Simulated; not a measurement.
**Energy of MoTe2 along an even scaling of the cell**

System: MoTe2 (P2₁/m, 12 atoms in the cell).
Method: Kohn-Sham DFT of a periodic cell, BLYP, built-in PAW, no spin polarisation.

The 6 runs differ only in the geometry, by an even scaling of the cell at fixed fractional positions. The structure derives from an entry of the Crystallography Open Database.

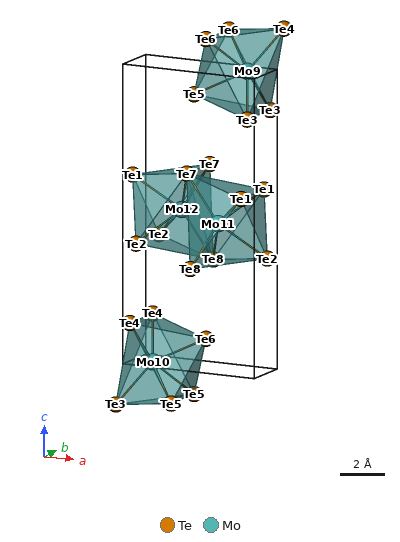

Figure 1. The structure of run 4 (polyhedral view of the cell of the calculation, seen slightly off an axis; polyhedra are completed across the faces of the cell; atoms are numbered from 1 in the order of the input).

## Input of run 4
```yaml
crystal:
  lattice:
    - [6.33, 0.0, 0.0]
    - [0.0, 3.469, 0.0]
    - [-0.9467947088, 0.0, 13.8276237937]
  atoms:
    - { symbol: Te, position: [0.9437, 0.75, 0.6045] }
    - { symbol: Te, position: [0.0563, 0.25, 0.3955] }
    - { symbol: Te, position: [0.903, 0.25, 0.8514] }
    - { symbol: Te, position: [0.097, 0.75, 0.1486] }
    - { symbol: Te, position: [0.4112, 0.75, 0.8955] }
    - { symbol: Te, position: [0.5888, 0.25, 0.1045] }
    - { symbol: Te, position: [0.4432, 0.25, 0.6484] }
    - { symbol: Te, position: [0.5568, 0.75, 0.3516] }
    - { symbol: Mo, position: [0.8167, 0.75, 0.9926] }
    - { symbol: Mo, position: [0.1833, 0.25, 0.0074] }
    - { symbol: Mo, position: [0.6819, 0.25, 0.4934] }
    - { symbol: Mo, position: [0.3181, 0.75, 0.5066] }
hamiltonian:
  xc: blyp
  pseudopotentials: { kind: paw }
kpoints:
  mp_grid: { grid: [4, 8, 2] }
scf:
  occupations: { method: fermi_dirac, width: 0.05 }
output:
  forces: true
  stress: true
  eigenvalues: true
```

Command:
```bash
dft run input.yaml --threads 2 --pin off --max-ram 5120MiB --backend cpu --events-out ev --progress --plain --runs-dir out
```

Run 5 differs from it as follows:
```diff
-    - [6.33, 0.0, 0.0]
-    - [0.0, 3.469, 0.0]
-    - [-0.9467947088, 0.0, 13.8276237937]
+    - [6.3719217515, 0.0, 0.0]
+    - [0.0, 3.4919741795, 0.0]
+    - [-0.9530650552, 0.0, 13.91920013]
```

## Results, with one run withheld

| run | volume per atom (Å³) | free energy per atom, from the lowest run given (meV) | pressure (GPa) |
| --- | --- | --- | --- |
| 1 | 23.785 | 158.31 | 16.67 |
| 2 | 24.291 | 110.45 | 13.69 |
| 3 | 24.797 | 71.52 | 11.01 |
| 4 | 25.303 | 40.64 | 8.58 |
| 5 | 25.809 | ? | ? |
| 6 | 26.315 | 0.00 | 4.43 |

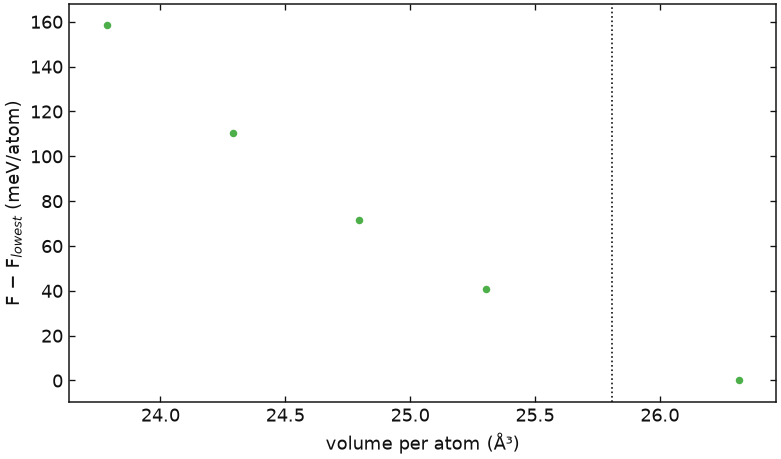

Figure 2. Free energy per atom of the runs given; the dotted line marks run 5.

Fit the runs given and predict run 5.

A cubic polynomial in V^(−2/3) (the Birch–Murnaghan form), fitted to the 5 runs given, misses them by under 0.01 meV per atom. With x = V^(−2/3) − 0.11736 Å⁻², it reads F = 66.419 + 21094 x + 1.3392e+06 x² + 2.4395e+06 x³ (meV per atom). At run 5 it gives 17.04 meV per atom, and the run itself gives 17.04. The slope of the fit gives a pressure −dF/dV of 6.40 GPa there, and the run prints 6.40 GPa. The fit has no minimum inside this range.

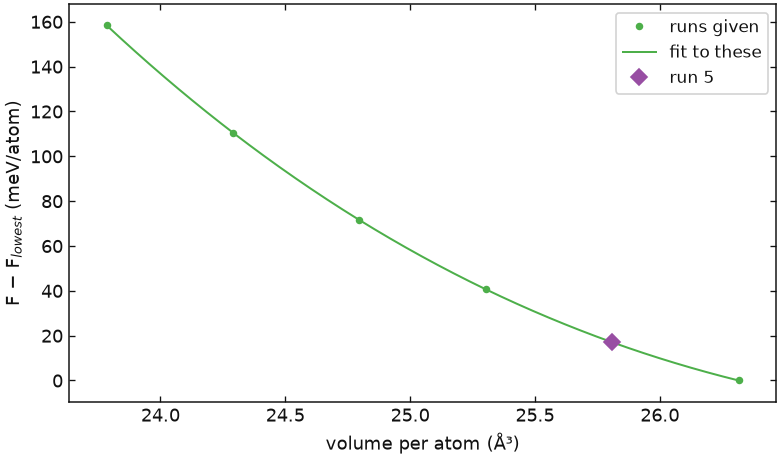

Figure 3. The fit and the withheld run.

## Output, shortened to warnings, some set-up lines, iterations and results (run 5)
```
Basis set: ecut = 420 eV, 6031 PW (Γ), exchange–correlation on 90×48×192 points (8 copies of the dense FFT grid, shifted against one another)
Symmetry: 4 space group operations
k-points: 30 of 64
Initial density: superposition of atomic densities (neutral atoms: chi_scale 0, normalization atom), corrected by the library's trained network
[...]
SCF iter   1: F=—  HF=-75855.619314 eV  |F-HF|=—  |Δ(HF+E_count)|=         —  Δρ=8.41e-3  dr2=3.56e-1  ethr=1.77e-3  ⟨swp⟩=6.0  Hψ=12084  notcnv=0  defer=29
SCF iter   2: F=—  HF=-75855.611914 eV  |F-HF|=—  |Δ(HF+E_count)|=   7.40e-3  Δρ=4.69e-3  dr2=3.65e-1  ethr=1.93e-4  ⟨swp⟩=3.0  Hψ=5499  notcnv=0  defer=218
SCF iter   3: F=—  HF=-75855.571717 eV  |F-HF|=—  |Δ(HF+E_count)|=   4.02e-2  Δρ=2.11e-3  dr2=5.11e-2  ethr=1.93e-4  ⟨swp⟩=2.9  Hψ=4474  notcnv=0  defer=218
SCF iter   4: F=—  HF=-75855.566790 eV  |F-HF|=—  |Δ(HF+E_count)|=   4.93e-3  Δρ=3.70e-4  dr2=1.52e-3  ethr=2.78e-5  ⟨swp⟩=2.0  Hψ=3527  notcnv=0  defer=218
SCF iter   5: F=—  HF=-75855.566616 eV  |F-HF|=—  |Δ(HF+E_count)|=   1.73e-4  Δρ=9.69e-5  dr2=4.06e-5  ethr=8.28e-7  ⟨swp⟩=2.0  Hψ=3958  notcnv=0  defer=218
SCF iter   6: F=—  HF=-75855.566737 eV  |F-HF|=—  |Δ(HF+E_count)|=   1.21e-4  Δρ=3.13e-5  dr2=3.22e-6  ethr=2.21e-8  ⟨swp⟩=2.0  Hψ=5858  notcnv=0  defer=218
SCF iter   7: F=—  HF=-75855.566739 eV  |F-HF|=—  |Δ(HF+E_count)|=   1.43e-6  Δρ=8.75e-6  dr2=2.92e-7  ethr=1.75e-9  ⟨swp⟩=2.0  Hψ=5654  notcnv=0  defer=218
SCF iter   8: F=-75855.566739 eV  HF=-75855.566739 eV  |F-HF|=3.04e-9  |Δ(HF+E_count)|=   1.23e-7  Δρ=2.85e-6  dr2=2.71e-8  ethr=5.43e-11  ⟨swp⟩=12.0  Hψ=15355  notcnv=0
SCF 1 converged in 8 iterations: F = -75855.566739 eV  dr2 = 2.71e-8
SCF converged after 8 iterations
Free energy (F): -75855.566739 eV
Harris-Foulkes:  -75855.566739 eV  (|F-HF|=3.04e-9)
Internal energy: -75855.531956 eV  (E = F + TS)
E sigma→0 (E₀):  -75855.549347 eV
Entropy (-TS):   -0.034783 eV (-2.899 meV/atom)
Fermi energy:    12.572735 eV
--- Per-component energies (eV) ---
  E_band       = -2300.793071
  E_kinetic    = 3228.605643
  E_local      = -15397.431841  (includes V_loc(G=0)·N_el)
  E_nonlocal   = -1920.937753
  E_hartree    = 8551.312829
  E_xc         = -1704.478579
  E_vxc        = -1715.574717  (∫ρ·V_xc dr)
  E_paw        = -50324.768894  (= ΣΔE_a)
  E_vpaw       = -3598.078723  (= ΣTr[D̂ρ^β])
  E_aug_tail   = -0.001425  (compensation charges beyond the density's cutoff)
  E_ewald      = -18287.964962
  E_core_change = 0.133026  (= ΣΔE_core)
  E_smearing   = -0.034783  (= −TS)
  E_closure    = 0.000000  (closes the sum)
  Σ components = -75855.566739   (vs F -75855.566739, Δ=0.00e0)
--- Forces (eV/Å), atoms counted from 1 ---
  atom   1  Te     0.02916392     0.00000000     0.24924595
  atom   2  Te    -0.02916392     0.00000000    -0.24924595
  atom   3  Te    -0.03193064     0.00000000    -0.20904267
  atom   4  Te     0.03193064     0.00000000     0.20904267
  atom   5  Te     0.00957692     0.00000000    -0.20913317
  atom   6  Te    -0.00957692     0.00000000     0.20913317
  atom   7  Te    -0.04682006     0.00000000     0.17144379
  atom   8  Te     0.04682006     0.00000000    -0.17144379
  atom   9  Mo     0.09066634     0.00000000    -0.01502012
  atom  10  Mo    -0.09066634     0.00000000     0.01502012
  atom  11  Mo    -0.18071730     0.00000000    -0.01494648
  atom  12  Mo     0.18071730     0.00000000     0.01494648
  max |Σ_I F_I| component: 2.60e-17 eV/Å
--- Stress (GPa, compression-positive) ---
        6.540943       0.000000       0.090478
        0.000000       6.969936       0.000000
        0.090477       0.000000       5.682929
  P = ⅓ Tr σ = 6.3979 GPa (63.979 kbar)
```

Notes: Points of doubt noted for this run: forces on files of another functional.

Cost: 6 timed runs behind this (BLYP single point; inputs of 12 atoms) needed 21 to 22 s of wall time each (median 22 s), on 2 threads of Intel Xeon Platinum 8488C (Sapphire Rapids). The hosts were shared, so the times are rough. The program was a development build.
